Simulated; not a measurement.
System: CsCuO, space group Cmcm (No. 63).

Structure:
```
CELL_PARAMETERS angstrom
2.98259 -5.26893 0.00000
2.98259 5.26893 0.00000
0.00000 0.00000 4.98190
ATOMIC_POSITIONS crystal
Cs 0.68691 0.31309 0.75000
Cs 0.31309 0.68691 0.25000
Cu 0.00000 0.00000 0.50000
Cu 0.00000 0.00000 0.00000
O 0.12526 0.87474 0.75000
O 0.87474 0.12526 0.25000
```

One of the inputs:
```
crystal:
  lattice:
    - [2.9495, -5.119, 0.0]
    - [2.9495, 5.119, 0.0]
    - [0.0, 0.0, 5.086]
  atoms:
    - { symbol: Cs, position: [0.6715, 0.3285, 0.75] }
    - { symbol: Cs, position: [0.3285, 0.6715, 0.25] }
    - { symbol: Cu, position: [0.0, 0.0, 0.5] }
    - { symbol: Cu, position: [0.0, 0.0, 0.0] }
    - { symbol: O, position: [0.1261, 0.8739, 0.75] }
    - { symbol: O, position: [0.8739, 0.1261, 0.25] }
basis:
  ecutwfc: 500
kpoints:
  mp_grid: { grid: [6, 6, 6] }
hamiltonian:
  xc: r2scan
scf:
  occupations: { method: gaussian, width: 0.02 }
output:
  forces: true
  stress: true
  eigenvalues: true
relax:
  adjacent_minimum: "off"
  f_tol: 0.005
  max_steps: 80
  cell: { stress_tol: 0.05 }
```

Launched with:
```bash
dft run input.yaml --threads 1 --pin off --max-ram 2560MiB --backend cpu --events-out ev --progress --plain --runs-dir out
```

Computed with an electronic-structure code: third-order Birch-Murnaghan fit to density functional energies at scaled volumes of the given relaxed cell, shape and atoms relaxed at each volume (as far as symmetry leaves them free); energies count from the fitted minimum; plane waves with PAW datasets, Γ-centred k mesh. Level: r2SCAN, no spin polarisation.

wave cutoff 500 eV; k mesh 6×6×6; occupations Gaussian; smearing width 0.02 eV.

What does the calculation give for the energy above the minimum and pressure against volume? The volume takes the values 24.531, 25.314, 26.097, 26.880, 27.663 Å³/atom.

A third-order Birch–Murnaghan fit gives V0 = 26.09 Å³/atom, B0 = 21.9 GPa. The energy above the minimum is 6.8 meV/atom at volume 24.531 Å³/atom and 6.1 meV/atom at 27.663 Å³/atom; the lowest computed point is at volume 26.097 Å³/atom (0.0 meV/atom), and no other minimum shows. The pressure falls from 1.47 GPa at volume 24.531 Å³/atom to −1.18 GPa at 27.663 Å³/atom, and changes sign near 26.10 Å³/atom.

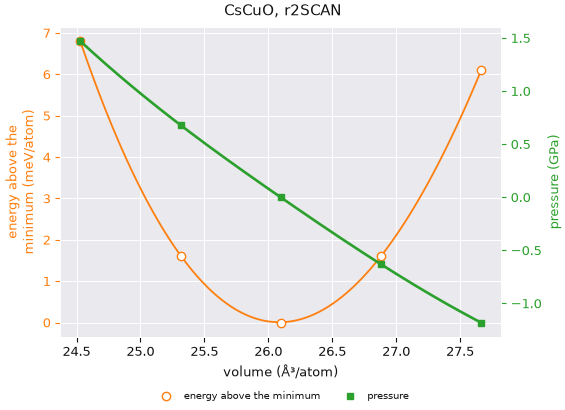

Wall times with 6 atoms in the input, where recorded: r2SCAN fixed-volume relaxation (4 runs), 75 s to 1.8 min each; r2SCAN cell relaxation, 2.6 min. They ran on one thread of Intel Xeon Platinum 8559C (Emerald Rapids). Each time covers all that its run computed. The hosts were shared, and the program was a development build.
